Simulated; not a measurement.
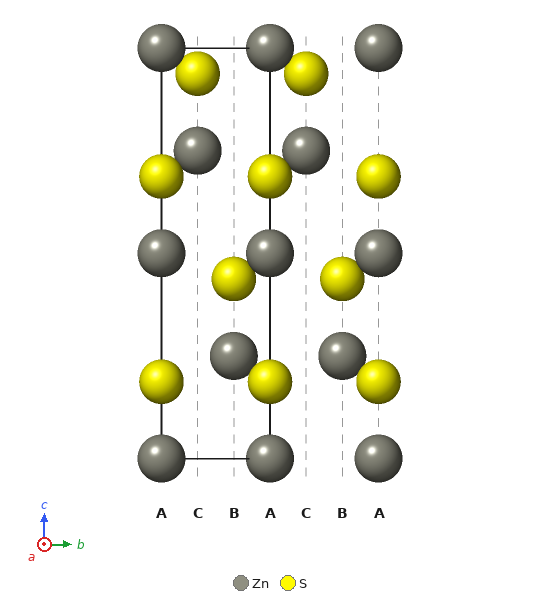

The picture looks along a close-packed row of the hexagonal mesh; c points upwards. The dashed lines mark the three columns A (0, 0), B (1/3, 2/3) and C (2/3, 1/3). The sequence starts with the first layer at or above the cell's origin.

ZnS (space group P6_3mc, No. 186): the geometry relaxed with the program, DFT, LDA, plane waves, PAW.

### Give the sequence of layers in one repeat, with element and column.

Zn(A) – S(A) – Zn(B) – S(B) – Zn(A) – S(A) – Zn(C) – S(C) (eight layers in 12.26 Å).

### How are the S layers alone stacked?

S layers alone: ABAC, a mixed type, (ch) in Jagodzinski's notation.

### Which positions between or in the S layers do the other atoms fill?

Zn: four tetrahedral sites in each hexagonal cell.

### What short polytype symbol fits?

Polytype symbol 4H, the symbol of a tetrahedral polytype (number of double layers in the repeat and lattice).

Heights of the layers:

```tsv
layer	atoms (column)	height (Å)	to next (Å)
1	Zn(A)	0.00	2.29
2	S(A)	2.29	0.77
3	Zn(B)	3.07	2.30
4	S(B)	5.36	0.77
5	Zn(A)	6.13	2.29
6	S(A)	8.42	0.77
7	Zn(C)	9.20	2.30
8	S(C)	11.49	0.77
```

The LDA relaxation behind this (8 atoms in its input) took 61 s on 2 threads of AMD EPYC 7R13 (Zen 3), with a peak memory of 0.53 GiB. Launch command: `dft run input.yaml --threads 2 --pin off --max-ram 29491MiB --backend cpu --events-out ev --progress --plain --runs-dir out`. The host was shared, so the time is rough. The program was a development build.
